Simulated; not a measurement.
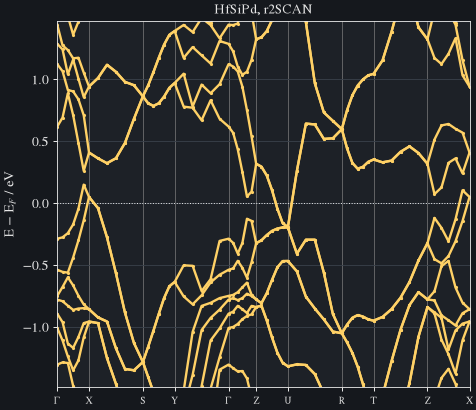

Band structure. Energies are counted from the Fermi level. The path runs straight from each named point to the next. The path has few k points, so lines between them are rough.

Which Bravais lattice do the labels of the path belong to?

A primitive orthorhombic lattice: the path Γ–X–S–Y–Γ–Z–U–R–T–Z–X runs through the special points of its Brillouin zone.

Calculation on HfSiPd, space group Pnma, 12 atoms in the cell.

Computed with an electronic-structure code: DFT with r2SCAN, PAW plane waves, no spin polarisation, 5×9×5 k mesh, 500 eV cutoff, Fermi-Dirac smearing of 0.1 eV.

Does this material conduct, going by its bands?

A metal: bands cross the Fermi level along this path.

Which levels at Y lie nearest to the Fermi level?

At Y the nearest levels lie 0.64 eV below and 0.97 eV above the Fermi level.

The atoms aren't at rest in this cell (largest force 0.7 eV/Å), so the relaxed material can differ. Spin-orbit coupling is left out, which matters for Hf.

Timing: the run behind this (12 atoms in its input) took 3.1 min on one thread (processor not recorded). The program was a development build.
